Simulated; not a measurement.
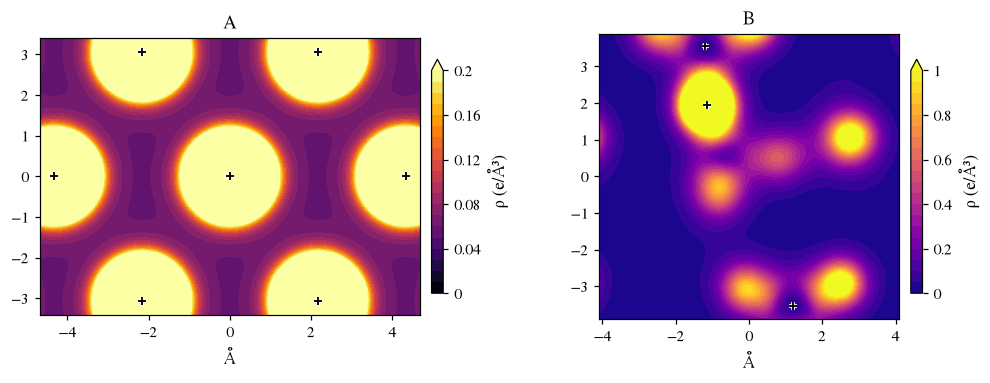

The valence charge density (pseudo) of 2 systems, each on a plane through atoms (crosses mark nuclei in the plane).

Theory: Kohn-Sham DFT of a periodic cell, LDA, built-in PAW.

System 1: SiO2, the (111) plane of the conventional cell. Space group P6₄22; a cell that goes back to a database of computed crystals (as listed there, or changed since), not necessarily the ambient phase.

```xyz
9
Lattice="5.0387 0.0000 0.0000 -2.5193 4.3636 0.0000 0.0000 0.0000 5.5249" Properties=species:S:1:pos:R:3 pbc="T T T"
Si    2.5193    0.0000    0.0000
Si    1.2597    2.1818    3.6833
Si   -1.2597    2.1818    1.8416
O    -0.9488    3.4569    0.9208
O     0.0000    1.8135    2.7624
O     1.5706    0.9068    4.6041
O     3.4681    0.9068    0.9208
O     2.5193    2.5501    2.7624
O     0.9488    3.4569    4.6041
```

System 2: Yb, the (011) plane of the conventional cell. Space group Im-3m; a cell that goes back to a database of computed crystals (as listed there, or changed since), not necessarily the ambient phase; computed pressure about −5 GPa in this cell; no Hubbard U on the f states and no spin–orbit coupling; the program warned that a starting moment wasn't kept; spin-polarised, but the moments vanished.

```
Yb
1.0
     4.33146    0.00000    0.00000
     0.00000    4.33146    0.00000
     0.00000    0.00000    4.33146
Yb
2
Direct
  0.00000 0.00000 0.00000
  0.50000 0.50000 0.50000
```

Question: Which map belongs to which system?

Answer: Panel A is system 2, Yb: the plane holds Yb. Yb–Yb (3.75 Å): ρ is about 0.07 e/Å³ halfway. Panel B is system 1, SiO2: the plane holds Si and O. Si–O (1.60 Å): ρ is about 1.3 e/Å³ halfway.

Wall-clock times: LDA single point, 3.5 s on 2 threads; LDA cell relaxation (9 atoms), 21 s on 4 threads. They ran on Arm Neoverse V1. Launch command of the longer: `dft run input.yaml --threads 4 --pin off --max-ram 11264MiB --backend cpu --events-out ev --progress --plain --runs-dir out`. The times give a sense of scale, and aren't a controlled comparison. The hosts were shared, and the program was a development build.
